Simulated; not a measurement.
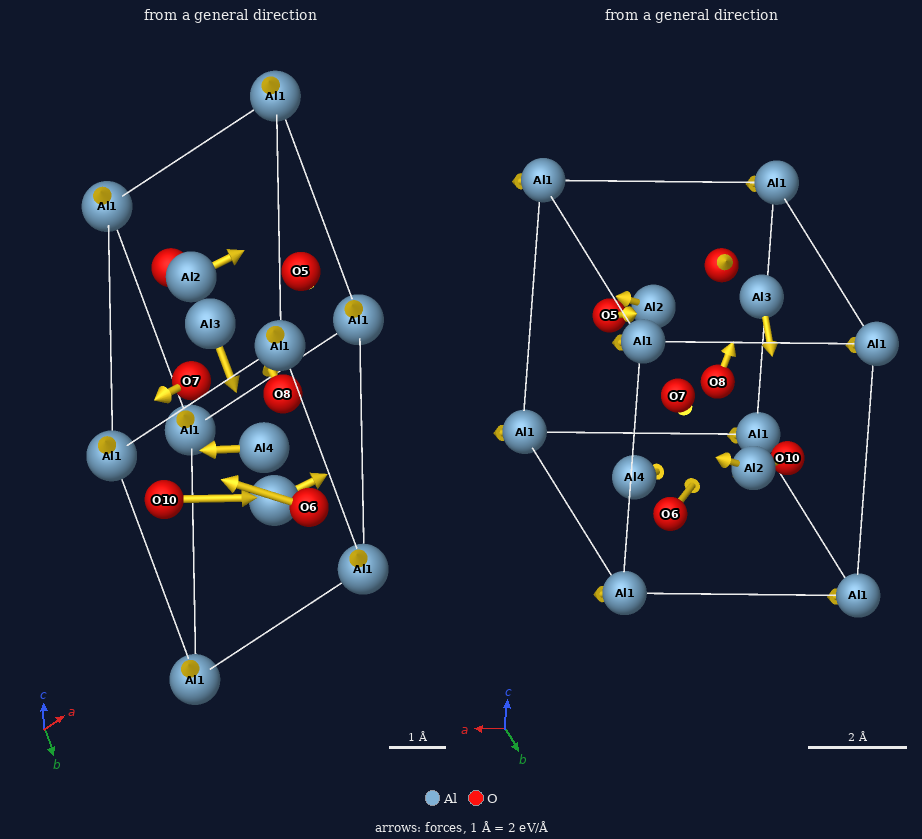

Structure drawing (spheres-only), viewed from two general directions. The parallelepiped is the cell (the run's own, in a reduced setting). The arrows are the computed forces on the atoms.

System: Al$_{2}$O$_{3}$. Method used: DFT r2SCAN, scalar-relativistic, plane waves, PAW. It ran with 500 eV cutoff, k-points about 0.26 Å⁻¹ apart, Gaussian smearing of 0.05 eV, no spin polarisation.

### Are the forces small enough to call this converged?

No. The atoms still feel forces of up to about 2.8 eV/Å, far above a usual threshold of 0.01 to 0.03 eV/Å.

The cell started as a structure listed in the Materials Project. The cell was then strained or its atoms displaced on purpose. The program was used for an electronic-structure calculation on it.

The r2SCAN single point behind this (10 atoms in its input) took 43 s on 2 threads of Arm Neoverse V1, with a peak memory of 0.85 GiB. The host was shared, and the program was a development build.
